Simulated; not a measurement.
```
Mg B
1.0
     3.08500    0.00000    0.00000
    -1.54250    2.67169    0.00000
     0.00000    0.00000    3.52300
Mg B
1 2
Cartesian
  0.0000 0.0000 0.0000
  1.5425 0.8906 1.7615
  0.0000 1.7811 1.7615
```

Space group P6/mmm.

Theory: Kohn-Sham DFT of a periodic cell, revPBE, built-in PAW.

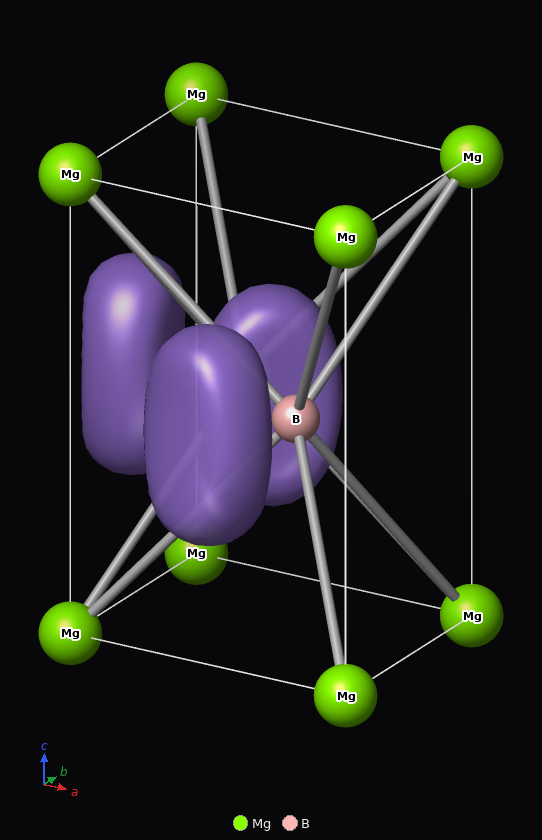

MgB$_{2}$. Isosurface of the electron localisation function at 0.75 (purple), seen slightly off an axis. Core shells and regions of very low density are left out. Sticks mark near contacts.

### Identify the bonds, lone pairs and shells in this picture.

The surface consists of three regions between bonded B–B atoms, counted in one cell of 3 atoms. Any copies at cell faces, edges or corners count once. Profiles from the grid: B–B (1.78 Å): the ELF peaks at about 0.90 between the atoms. Mg–B (2.51 Å): the ELF peaks at about 0.60 in the valence shell of B, 0.9 Å from its nucleus, and is about 0.40 at the midpoint.

The revPBE band structure behind this (3 atoms in its input) needed 5.2 s of wall time on 2 threads of Intel Xeon at 2.5 GHz (Skylake/Cascade Lake), with a peak memory of 0.34 GiB. The host was shared, and the program was a development build.
